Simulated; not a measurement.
Geometry relaxation, with input and output: C11H3 (part 3 of 3)

C11H3 (slab, 28 atoms in the cell); DFT LDA, scalar-relativistic, plane waves, PAW, no spin polarisation; cutoff 420 eV, 6×11×1 k-mesh, Gaussian smearing of 0.05 eV. The structure derives from an entry of the Crystallography Open Database. The input holds or restrains some coordinates.

## Output, continued
```
  k-point 23: bands = ["-14.2697", "-13.9760", "-13.6784", "-13.1567", "-12.8426", "-12.5952", "-12.4890", "-12.1492", "-12.1010", "-11.8292", "-11.5344", "-10.3743", "-10.3008", "-9.6351", "-9.3439", "-8.9329", "-8.7238", "-8.4155", "-7.7368", "-7.4134", "-7.2920", "-6.8497", "-5.9189", "-5.8450", "-5.3049", "-4.8356", "-4.6364", "-4.5869", "-4.2611", "-4.0906", "-3.9433", "-3.7505", "-3.7474", "-3.6573", "-3.4980", "-3.2406", "-3.0797", "-2.9025", "-2.7832", "-2.6088", "-2.4135", "-2.2928", "-2.1899", "-2.1775", "-1.8826", "-0.8793", "-0.8742", "6.4677", "6.4767", "7.6409", "8.1387", "8.6965", "8.7882", "8.9718", "9.2058", "9.2311", "9.6999", "9.7422", "9.9378", "10.1657", "10.6064", "10.6293", "11.0359", "11.0724", "11.1764", "11.6098", "11.7941", "11.8241", "12.1695", "12.3002", "12.4395", "12.4533", "12.6474", "12.7430", "12.9243"]
--- Relaxed structure (7 steps of the walk, 7 accepted, 0 SCFs on fresh bases) ---
  F+E_penalty+E_count = -5430.97323258 eV   max|allowed force component| = 9.743e-3 eV/Å
  atoms:
    - { symbol: H, position: [0.25, 0.1272757853, 0.2902254128] }
    - { symbol: H, position: [0.25, 0.8727242147000001, 0.2902254128] }
    - { symbol: H, position: [0.7499999999999999, 0.8727242147000001, 0.2902254128] }
    - { symbol: H, position: [0.7499999999999999, 0.1272757853, 0.2902254128] }
    - { symbol: C, position: [0.25, 0.5, 0.3127003322] }
    - { symbol: C, position: [0.7499999999999999, 0.5, 0.3127003322] }
    - { symbol: C, position: [0.5, 0.5, 0.3428473911] }
    - { symbol: C, position: [0.0, 0.5, 0.3428473911] }
    - { symbol: C, position: [0.5, 0.0, 0.37299445009999993] }
    - { symbol: C, position: [0.0, 0.0, 0.37299445009999993] }
    - { symbol: C, position: [0.7499999999999999, 0.0, 0.403141509] }
    - { symbol: C, position: [0.25, 0.0, 0.403141509] }
    - { symbol: C, position: [0.7499999999999999, 0.5, 0.433288568] }
    - { symbol: C, position: [0.25, 0.5, 0.433288568] }
    - { symbol: C, position: [0.0026908733194102247, 0.5, 0.46344461113063823] }
    - { symbol: C, position: [0.4973091266805898, 0.5, 0.46344461113063823] }
    - { symbol: C, position: [0.0029306040696644962, 0.0, 0.4935865350578778] }
    - { symbol: C, position: [0.49706939593033544, 0.0, 0.4935865350578778] }
    - { symbol: C, position: [0.25, 0.0, 0.5256404887289495] }
    - { symbol: C, position: [0.7499999999999999, 0.0, 0.5219464326528973] }
    - { symbol: C, position: [0.25, 0.5, 0.5570661677489354] }
    - { symbol: C, position: [0.7499999999999999, 0.5, 0.5507689948883369] }
    - { symbol: C, position: [0.5176083271521121, 0.5, 0.584397020455664] }
    - { symbol: C, position: [-0.017608327152112118, 0.5, 0.584397020455664] }
    - { symbol: C, position: [0.5891812130905476, 0.0, 0.6117957100443497] }
    - { symbol: C, position: [0.9108187869094522, 0.0, 0.6117957100443497] }
    - { symbol: H, position: [0.9987344032114134, 0.0, 0.6464061882246576] }
    - { symbol: H, position: [0.5012655967885866, 0.0, 0.6464061882246576] }
```

## Trajectory as extended XYZ (Å, eV, eV/Å), 7 frames, from step=1 to step=7
```
28
Lattice="4.9946 0.0000 0.0000 0.0000 2.4973 0.0000 0.0000 0.0000 29.2876" Properties=species:S:1:pos:R:3:forces:R:3 step=1 energy=-5429.72711
H     1.2487    0.3178    8.5000    0.0000  14.4644   0.5766
H     1.2487    2.1795    8.5000    0.0000 -14.4644   0.5766
H     3.7460    2.1795    8.5000    0.0000 -14.4644   0.5758
H     3.7460    0.3178    8.5000    0.0000  14.4644   0.5758
C     1.2487    1.2487    9.1582    0.0000   0.0000   0.3088
C     3.7460    1.2487    9.1582    0.0000   0.0000   0.2984
C     2.4973    1.2487   10.0412    0.0128   0.0000  -1.5408
C     0.0000    1.2487   10.0412   -0.0128   0.0000  -1.5408
C     2.4973    0.0000   10.9241   -0.0270   0.0000   0.1100
C     0.0000    0.0000   10.9241    0.0270   0.0000   0.1100
C     3.7460    0.0000   11.8070    0.0000   0.0000   0.0522
C     1.2487    0.0000   11.8070    0.0000   0.0000  -0.0956
C     3.7460    1.2487   12.6900    0.0000   0.0000   0.3680
C     1.2487    1.2487   12.6900    0.0000   0.0000  -0.3530
C     0.0190    1.2487   13.5739    0.0193   0.0000  -0.0091
C     2.4783    1.2487   13.5739   -0.0193   0.0000  -0.0091
C     0.0217    0.0000   14.4565   -0.0327   0.0000   0.0240
C     2.4756    0.0000   14.4565    0.0327   0.0000   0.0240
C     1.2487    0.0000   15.4205    0.0000   0.0000  -0.0279
C     3.7460    0.0000   15.2665    0.0000   0.0000   0.1922
C     1.2487    1.2487   16.3560    0.0000   0.0000  -0.2043
C     3.7460    1.2487   16.0957    0.0000   0.0000   0.4158
C     2.5868    1.2487   17.1483    0.2939   0.0000  -2.8275
C    -0.0894    1.2487   17.1483   -0.2939   0.0000  -2.8275
C     3.0608    0.0000   17.8222   -7.2797   0.0000   2.9182
C     4.4311    0.0000   17.8222    7.2797   0.0000   2.9182
H     4.7144    0.0000   18.9057    0.8038   0.0000  -0.3040
H     2.7776    0.0000   18.9057   -0.8038   0.0000  -0.3040
28
Lattice="4.9946 0.0000 0.0000 0.0000 2.4973 0.0000 0.0000 0.0000 29.2876" Properties=species:S:1:pos:R:3:forces:R:3 step=2 energy=-5430.75349
H     1.2487    0.3178    8.5000    0.0000  14.4644   0.5765
H     1.2487    2.1795    8.5000    0.0000 -14.4644   0.5765
H     3.7460    2.1795    8.5000    0.0000 -14.4644   0.5759
H     3.7460    0.3178    8.5000    0.0000  14.4644   0.5759
C     1.2487    1.2487    9.1582    0.0000   0.0000   0.3069
C     3.7460    1.2487    9.1582    0.0000   0.0000   0.2990
C     2.4973    1.2487   10.0412    0.0097   0.0000  -1.5406
C     0.0000    1.2487   10.0412   -0.0097   0.0000  -1.5406
C     2.4973    0.0000   10.9241   -0.0223   0.0000   0.1102
C     0.0000    0.0000   10.9241    0.0223   0.0000   0.1102
C     3.7460    0.0000   11.8070    0.0000   0.0000   0.0407
C     1.2487    0.0000   11.8070    0.0000   0.0000  -0.0907
C     3.7460    1.2487   12.6900    0.0000   0.0000   0.3013
C     1.2487    1.2487   12.6900    0.0000   0.0000  -0.3068
C     0.0176    1.2487   13.5734   -0.0964   0.0000  -0.0069
C     2.4797    1.2487   13.5734    0.0964   0.0000  -0.0069
C     0.0163    0.0000   14.4557    0.0993   0.0000   0.0069
C     2.4810    0.0000   14.4557   -0.0993   0.0000   0.0069
C     1.2487    0.0000   15.4065    0.0000   0.0000  -0.0131
C     3.7460    0.0000   15.2773    0.0000   0.0000  -0.0199
C     1.2487    1.2487   16.3340    0.0000   0.0000   0.0140
C     3.7460    1.2487   16.1084    0.0000   0.0000   0.7970
C     2.5848    1.2487   17.1301    0.4901   0.0000  -0.9637
C    -0.0875    1.2487   17.1301   -0.4901   0.0000  -0.9637
C     3.0051    0.0000   17.8955   -2.9592   0.0000   0.9881
C     4.4869    0.0000   17.8955    2.9592   0.0000   0.9881
H     4.8893    0.0000   18.9424    0.0574   0.0000  -0.4135
H     2.6027    0.0000   18.9424   -0.0574   0.0000  -0.4135
28
Lattice="4.9946 0.0000 0.0000 0.0000 2.4973 0.0000 0.0000 0.0000 29.2876" Properties=species:S:1:pos:R:3:forces:R:3 step=3 energy=-5430.87578
H     1.2487    0.3178    8.5000    0.0000  14.4644   0.5764
H     1.2487    2.1795    8.5000    0.0000 -14.4644   0.5764
H     3.7460    2.1795    8.5000    0.0000 -14.4645   0.5759
H     3.7460    0.3178    8.5000    0.0000  14.4645   0.5759
C     1.2487    1.2487    9.1582    0.0000   0.0000   0.3066
C     3.7460    1.2487    9.1582    0.0000   0.0000   0.2998
C     2.4973    1.2487   10.0412    0.0082   0.0000  -1.5406
C     0.0000    1.2487   10.0412   -0.0082   0.0000  -1.5406
C     2.4973    0.0000   10.9241   -0.0196   0.0000   0.1103
C     0.0000    0.0000   10.9241    0.0196   0.0000   0.1103
C     3.7460    0.0000   11.8070    0.0000   0.0000   0.0337
C     1.2487    0.0000   11.8070    0.0000   0.0000  -0.0852
C     3.7460    1.2487   12.6900    0.0000   0.0000   0.2716
C     1.2487    1.2487   12.6900    0.0000   0.0000  -0.2730
C     0.0162    1.2487   13.5732   -0.1179   0.0000   0.0170
C     2.4812    1.2487   13.5732    0.1179   0.0000   0.0170
C     0.0142    0.0000   14.4560    0.1062   0.0000   0.0187
C     2.4832    0.0000   14.4560   -0.1062   0.0000   0.0187
C     1.2487    0.0000   15.3999    0.0000   0.0000  -0.1321
C     3.7460    0.0000   15.2863    0.0000   0.0000  -0.2280
C     1.2487    1.2487   16.3207    0.0000   0.0000  -0.1557
C     3.7460    1.2487   16.1203    0.0000   0.0000   0.3955
C     2.5744    1.2487   17.1174    0.5573   0.0000  -0.3731
C    -0.0771    1.2487   17.1174   -0.5573   0.0000  -0.3731
C     2.9568    0.0000   17.8969   -0.0057   0.0000  -0.6314
C     4.5352    0.0000   17.8969    0.0057   0.0000  -0.6314
H     4.8774    0.0000   18.9108    0.7053   0.0000   1.0305
H     2.6146    0.0000   18.9108   -0.7053   0.0000   1.0305
28
Lattice="4.9946 0.0000 0.0000 0.0000 2.4973 0.0000 0.0000 0.0000 29.2876" Properties=species:S:1:pos:R:3:forces:R:3 step=4 energy=-5430.97003
H     1.2487    0.3178    8.5000    0.0000  14.4644   0.5765
H     1.2487    2.1795    8.5000    0.0000 -14.4644   0.5765
H     3.7460    2.1795    8.5000    0.0000 -14.4644   0.5759
H     3.7460    0.3178    8.5000    0.0000  14.4644   0.5759
C     1.2487    1.2487    9.1582    0.0000   0.0000   0.3070
C     3.7460    1.2487    9.1582    0.0000   0.0000   0.2996
C     2.4973    1.2487   10.0412    0.0090   0.0000  -1.5406
C     0.0000    1.2487   10.0412   -0.0090   0.0000  -1.5406
C     2.4973    0.0000   10.9241   -0.0193   0.0000   0.1104
C     0.0000    0.0000   10.9241    0.0193   0.0000   0.1104
C     3.7460    0.0000   11.8070    0.0000   0.0000   0.0274
C     1.2487    0.0000   11.8070    0.0000   0.0000  -0.0800
C     3.7460    1.2487   12.6900    0.0000   0.0000   0.2584
C     1.2487    1.2487   12.6900    0.0000   0.0000  -0.2602
C     0.0140    1.2487   13.5732   -0.0086   0.0000  -0.0046
C     2.4833    1.2487   13.5732    0.0086   0.0000  -0.0046
C     0.0151    0.0000   14.4556   -0.0049   0.0000   0.0301
C     2.4822    0.0000   14.4556    0.0049   0.0000   0.0301
C     1.2487    0.0000   15.3964    0.0000   0.0000  -0.0144
C     3.7460    0.0000   15.2863    0.0000   0.0000  -0.0685
C     1.2487    1.2487   16.3183    0.0000   0.0000  -0.0803
C     3.7460    1.2487   16.1279    0.0000   0.0000   0.0787
C     2.5867    1.2487   17.1144   -0.0387   0.0000   0.1009
C    -0.0894    1.2487   17.1144    0.0387   0.0000   0.1009
C     2.9484    0.0000   17.9177   -0.1100   0.0000  -0.0886
C     4.5435    0.0000   17.9177    0.1100   0.0000  -0.0886
H     4.9647    0.0000   18.9373    0.0949   0.0000   0.0059
H     2.5272    0.0000   18.9373   -0.0949   0.0000   0.0059
28
Lattice="4.9946 0.0000 0.0000 0.0000 2.4973 0.0000 0.0000 0.0000 29.2876" Properties=species:S:1:pos:R:3:forces:R:3 step=5 energy=-5430.97203
H     1.2487    0.3178    8.5000    0.0000  14.4644   0.5765
H     1.2487    2.1795    8.5000    0.0000 -14.4644   0.5765
H     3.7460    2.1795    8.5000    0.0000 -14.4644   0.5759
H     3.7460    0.3178    8.5000    0.0000  14.4644   0.5759
C     1.2487    1.2487    9.1582    0.0000   0.0000   0.3067
C     3.7460    1.2487    9.1582    0.0000   0.0000   0.2996
C     2.4973    1.2487   10.0412    0.0088   0.0000  -1.5406
C     0.0000    1.2487   10.0412   -0.0088   0.0000  -1.5406
C     2.4973    0.0000   10.9241   -0.0186   0.0000   0.1104
C     0.0000    0.0000   10.9241    0.0186   0.0000   0.1104
C     3.7460    0.0000   11.8070    0.0000   0.0000   0.0256
C     1.2487    0.0000   11.8070    0.0000   0.0000  -0.0771
C     3.7460    1.2487   12.6900    0.0000   0.0000   0.2541
C     1.2487    1.2487   12.6900    0.0000   0.0000  -0.2439
C     0.0133    1.2487   13.5733   -0.0009   0.0000  -0.0068
C     2.4840    1.2487   13.5733    0.0009   0.0000  -0.0068
C     0.0144    0.0000   14.4561   -0.0120   0.0000  -0.0129
C     2.4829    0.0000   14.4561    0.0120   0.0000  -0.0129
C     1.2487    0.0000   15.3929    0.0000   0.0000  -0.0002
C     3.7460    0.0000   15.2876    0.0000   0.0000   0.0448
C     1.2487    1.2487   16.3112    0.0000   0.0000   0.0989
C     3.7460    1.2487   16.1339    0.0000   0.0000  -0.1376
C     2.5814    1.2487   17.1160    0.1634   0.0000  -0.0595
C    -0.0841    1.2487   17.1160   -0.1634   0.0000  -0.0595
C     2.9422    0.0000   17.9160   -0.0377   0.0000   0.0393
C     4.5498    0.0000   17.9160    0.0377   0.0000   0.0393
H     4.9900    0.0000   18.9286   -0.0102   0.0000   0.0322
H     2.5019    0.0000   18.9286    0.0102   0.0000   0.0322
28
Lattice="4.9946 0.0000 0.0000 0.0000 2.4973 0.0000 0.0000 0.0000 29.2876" Properties=species:S:1:pos:R:3:forces:R:3 step=6 energy=-5430.97323
H     1.2487    0.3178    8.5000    0.0000  14.4644   0.5765
H     1.2487    2.1795    8.5000    0.0000 -14.4644   0.5765
H     3.7460    2.1795    8.5000    0.0000 -14.4644   0.5759
H     3.7460    0.3178    8.5000    0.0000  14.4644   0.5759
C     1.2487    1.2487    9.1582    0.0000   0.0000   0.3068
C     3.7460    1.2487    9.1582    0.0000   0.0000   0.2995
C     2.4973    1.2487   10.0412    0.0089   0.0000  -1.5406
C     0.0000    1.2487   10.0412   -0.0089   0.0000  -1.5406
C     2.4973    0.0000   10.9241   -0.0189   0.0000   0.1103
C     0.0000    0.0000   10.9241    0.0189   0.0000   0.1103
C     3.7460    0.0000   11.8070    0.0000   0.0000   0.0252
C     1.2487    0.0000   11.8070    0.0000   0.0000  -0.0785
C     3.7460    1.2487   12.6900    0.0000   0.0000   0.2533
C     1.2487    1.2487   12.6900    0.0000   0.0000  -0.2504
C     0.0134    1.2487   13.5732    0.0046   0.0000  -0.0003
C     2.4839    1.2487   13.5732   -0.0046   0.0000  -0.0003
C     0.0146    0.0000   14.4560   -0.0018   0.0000  -0.0022
C     2.4827    0.0000   14.4560    0.0018   0.0000  -0.0022
C     1.2487    0.0000   15.3947    0.0000   0.0000   0.0027
C     3.7460    0.0000   15.2865    0.0000   0.0000   0.0098
C     1.2487    1.2487   16.3151    0.0000   0.0000  -0.0038
C     3.7460    1.2487   16.1307    0.0000   0.0000  -0.0071
C     2.5853    1.2487   17.1156   -0.0038   0.0000   0.0071
C    -0.0879    1.2487   17.1156    0.0038   0.0000   0.0071
C     2.9427    0.0000   17.9180   -0.0026   0.0000  -0.0074
C     4.5492    0.0000   17.9180    0.0026   0.0000  -0.0074
H     4.9883    0.0000   18.9317   -0.0013   0.0000   0.0019
H     2.5036    0.0000   18.9317    0.0013   0.0000   0.0019
28
Lattice="4.9946 0.0000 0.0000 0.0000 2.4973 0.0000 0.0000 0.0000 29.2876" Properties=species:S:1:pos:R:3:forces:R:3 step=7 energy=-5430.97323
H     1.2487    0.3178    8.5000    0.0000  14.4644   0.5765
H     1.2487    2.1795    8.5000    0.0000 -14.4644   0.5765
H     3.7460    2.1795    8.5000    0.0000 -14.4644   0.5759
H     3.7460    0.3178    8.5000    0.0000  14.4644   0.5759
C     1.2487    1.2487    9.1582    0.0000   0.0000   0.3068
C     3.7460    1.2487    9.1582    0.0000   0.0000   0.2995
C     2.4973    1.2487   10.0412    0.0089   0.0000  -1.5406
C     0.0000    1.2487   10.0412   -0.0089   0.0000  -1.5406
C     2.4973    0.0000   10.9241   -0.0189   0.0000   0.1103
C     0.0000    0.0000   10.9241    0.0189   0.0000   0.1103
C     3.7460    0.0000   11.8070    0.0000   0.0000   0.0253
C     1.2487    0.0000   11.8070    0.0000   0.0000  -0.0785
C     3.7460    1.2487   12.6900    0.0000   0.0000   0.2533
C     1.2487    1.2487   12.6900    0.0000   0.0000  -0.2504
C     0.0134    1.2487   13.5732    0.0046   0.0000  -0.0003
C     2.4839    1.2487   13.5732   -0.0046   0.0000  -0.0003
C     0.0146    0.0000   14.4560   -0.0018   0.0000  -0.0022
C     2.4827    0.0000   14.4560    0.0018   0.0000  -0.0022
C     1.2487    0.0000   15.3947    0.0000   0.0000   0.0027
C     3.7460    0.0000   15.2865    0.0000   0.0000   0.0097
C     1.2487    1.2487   16.3151    0.0000   0.0000  -0.0038
C     3.7460    1.2487   16.1307    0.0000   0.0000  -0.0072
C     2.5853    1.2487   17.1156   -0.0037   0.0000   0.0070
C    -0.0879    1.2487   17.1156    0.0037   0.0000   0.0070
C     2.9427    0.0000   17.9180   -0.0025   0.0000  -0.0074
C     4.5492    0.0000   17.9180    0.0025   0.0000  -0.0074
H     4.9883    0.0000   18.9317   -0.0013   0.0000   0.0018
H     2.5036    0.0000   18.9317    0.0013   0.0000   0.0018
```

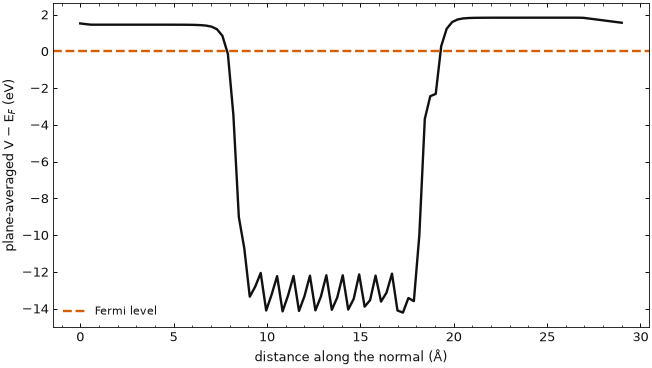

**Figure 1.** Plane average of the electrostatic potential energy of an electron across the cell, from the Fermi level. The vacuum level lies 1.83 eV above the Fermi level on the upper side and 1.45 eV on the lower.

## Key numbers

| quantity | value |
| --- | --- |
| outcome | converged under the restraints of the input |
| electrons treated | 94 |
| free energy | −5430.9732 eV |
| vacuum level above the Fermi level, top face | 1.83 eV |
| vacuum level above the Fermi level, bottom face | 1.45 eV |
| Fermi energy | 4.231 eV |
| gap on the k-point mesh | 1.32 eV |
| final volume | 365.31 Å³ |
| vacuum level above the Fermi level (upper face) | 1.83 eV |
| largest force (length of the vector) at the end, held atoms and coordinates included | 14.476 eV/Å |
| wall time | 4.6 min (CPU time 9.1 min) |
| peak memory | 0.92 GiB |

Hardware used: 2 threads of Arm Neoverse V1. The host was shared, and the program was a development build.
